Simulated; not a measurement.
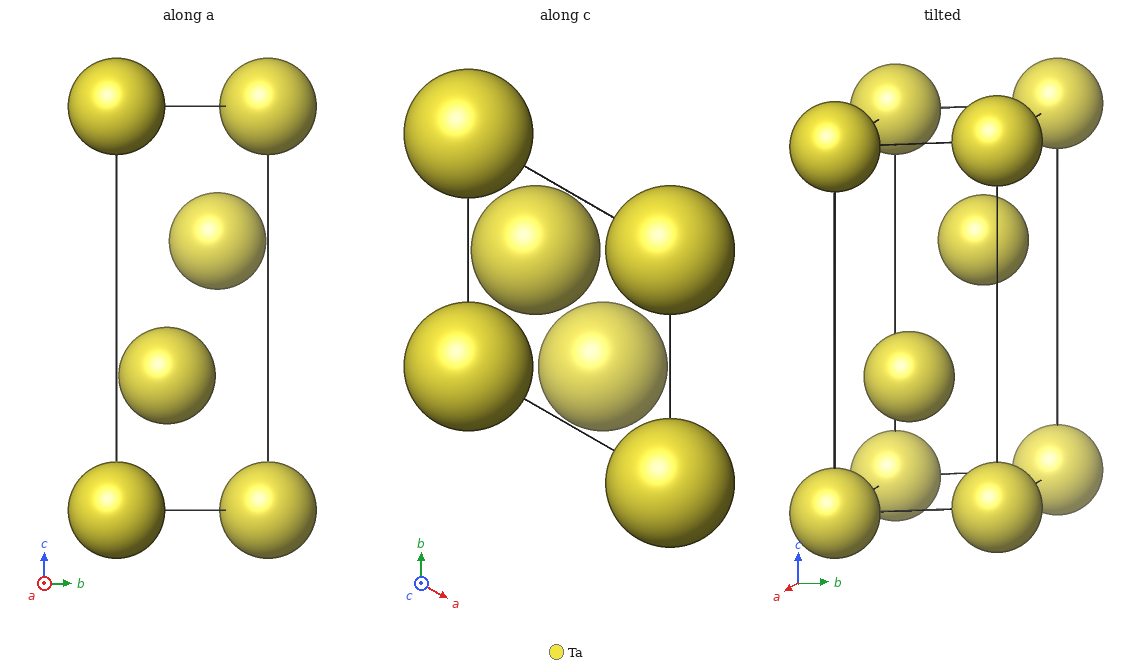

Spheres-only drawing of the structure, looking along the a axis, along the c axis and slightly off an axis. One conventional unit cell is framed, with atoms on its boundary repeated.

Lattice: a = 3.079 Å, b = 3.079 Å, c = 7.103 Å, α = 90.00°, β = 90.00°, γ = 120.00°.

Q: Give the number of atoms in the outlined cell.

A: 3 (tantalum), counting shared atoms by their share.

Q: Which Bravais lattice does it have?

A: Rhombohedral (trigonal R) lattice; the crystal system is trigonal.

Q: Name the space group.

A: R-3m (No. 166), with Ta on 3a.

The structure was taken from a structure as deposited in the Crystallography Open Database. The cell was then strained or its atoms displaced on purpose. It went into a calculation with the program.

At this level of theory the cell isn't at rest (stretched, at -6 GPa), so its distances can differ from those at equilibrium, the more so the softer the solid.

The PBE single point behind this needed 20 s (wall time) on one thread (processor not recorded). The command was `dft run input.yaml --threads 1 --pin off --max-ram 1331MiB --backend cpu --events-out ev --progress --plain --runs-dir out`. The program was a development build.
